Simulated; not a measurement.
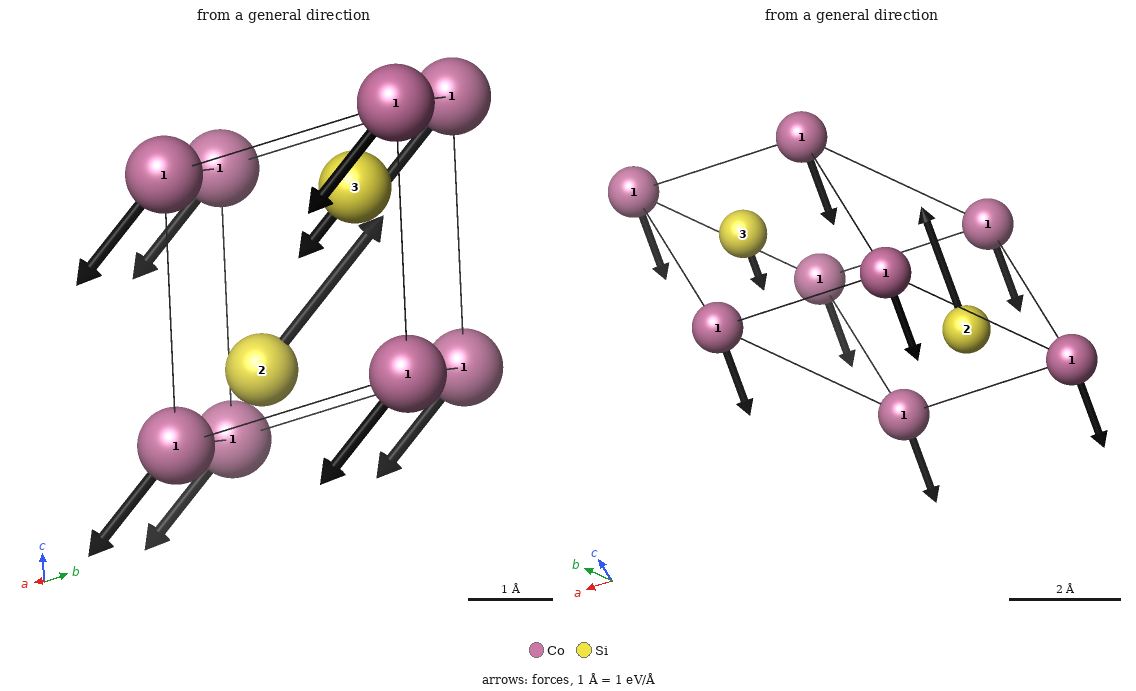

Crystal structure, spheres-only style, seen from two general directions. The parallelepiped is the simulation cell. The arrows are the computed forces on the atoms.

System: CoSi₂. The numbers come from an electronic-structure code, DFT PBE, scalar-relativistic, plane waves, PAW, using a 420 eV plane-wave basis, k-point mesh 16×16×16, Gaussian smearing of 0.15 eV, no spin polarisation (a spin-restricted run, not always the ground state).

> Is the structure at a minimum of the energy?

No. The atoms still feel forces of up to about 2 eV/Å, far above a usual threshold of 0.01 to 0.03 eV/Å.

> Which atom has the biggest force on it?

Si2, about 2 eV/Å.

> How do the mean forces compare between the elements?

Mean magnitudes: about Co 1.3 eV/Å, Si 1.3 eV/Å.

It goes back to a structure as deposited in the Crystallography Open Database. The cell was then strained or its atoms displaced on purpose. A calculation with the program used it as input.

The PBE single point behind this (3 atoms in its input) needed 43 s (wall time) on 2 threads of Intel Xeon at 2.5 GHz (Skylake/Cascade Lake), with a peak memory of 0.71 GiB. The host was shared, so the time is rough. The program was a development build.
